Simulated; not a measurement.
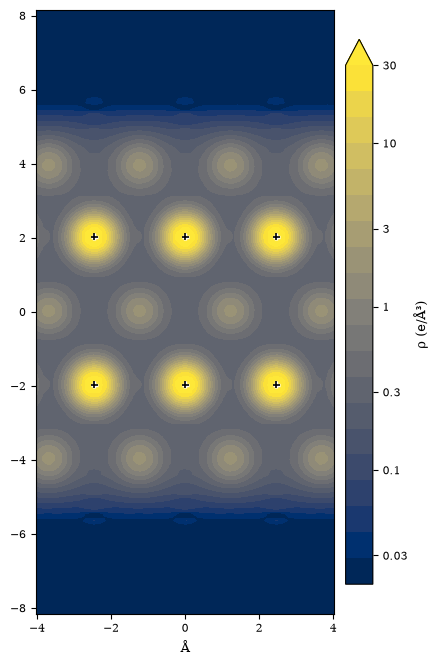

The valence charge density (pseudo) on a plane through atoms (crosses mark nuclei in the plane).

The calculation used DFT PBEsol, scalar-relativistic, plane waves, PAW.

Candidates:
A. SnPt, a = 4.03 Å, b = 4.03 Å, c = 5.36 Å, α = 90.00°, β = 90.00°, γ = 120.00°. Space group P6₃/mmc; changed on purpose from its base cell (volume × 0.94, shape and atoms relaxed); computed pressure about 11 GPa in this cell.
B. Sn, a = 6.54 Å, b = 6.54 Å, c = 6.54 Å, α = 90.00°, β = 90.00°, γ = 90.00°. Space group Fd-3m; a structure from a database of computed crystals, not necessarily the ambient phase.
C. Co (slab), a = 2.46 Å, b = 2.46 Å, c = 24.94 Å, α = 90.00°, β = 90.00°, γ = 120.00°. Relaxed with some atoms held in place (force components of up to 0.3 eV/Å remain on those); spin-polarised.

Question: Which system is this?

Answer: Candidate C: Co on the (100) plane of the calculation cell, a cut from vacuum to vacuum, which holds Co. Co–Co (2.46 Å): the density is about 0.38 e/Å³ at the midpoint.

Time and hardware: 3 timed runs behind this (inputs of 2 to 5 atoms) took 7.8 s to 2 min of wall time each, on 1 to 2 threads of various AMD EPYC, Arm Neoverse and Intel Xeon processors. The hosts were shared, and the program was a development build.
